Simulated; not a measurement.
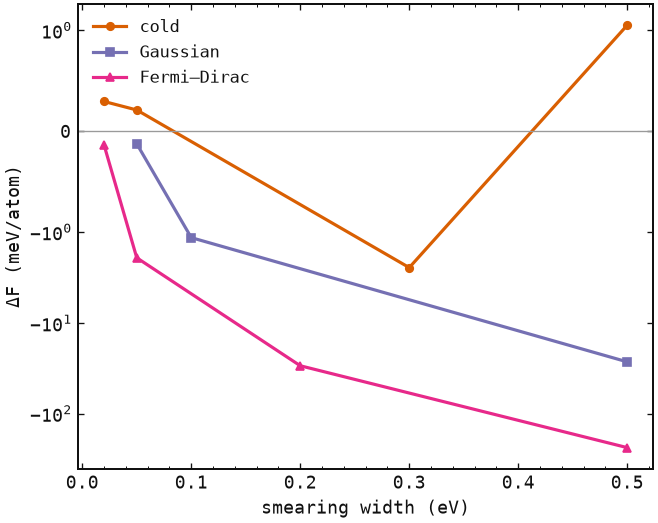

Free energy against smearing width for several smearing schemes.
Hf$_{2}$S (P6_3/mmc, 6 atoms in the cell); the program, DFT PBEsol, scalar-relativistic, plane waves, PAW; cutoff 420 eV, 12×12×4 k-mesh.
ΔF is counted from the tetrahedron result.

Which schemes tolerate a large width?

Answer. Cold smearing: 1.1 meV/atom at 0.5 eV. Gaussian smearing: −27 meV/atom at 0.5 eV. Fermi–Dirac smearing: −240 meV/atom at 0.5 eV. Fermi–Dirac and Gaussian smearing lower the free energy by a term of second order in the width, Fermi–Dirac the more as its tails are broader at the same width; Methfessel–Paxton and cold smearing are built to cancel that term.

Time and hardware: 12 timed runs behind this (PBEsol single point) took 5.9 to 8 s of wall time each (median 6.3 s), on one thread of AMD EPYC 9R45 (Zen 5). Shared hosts; development build.
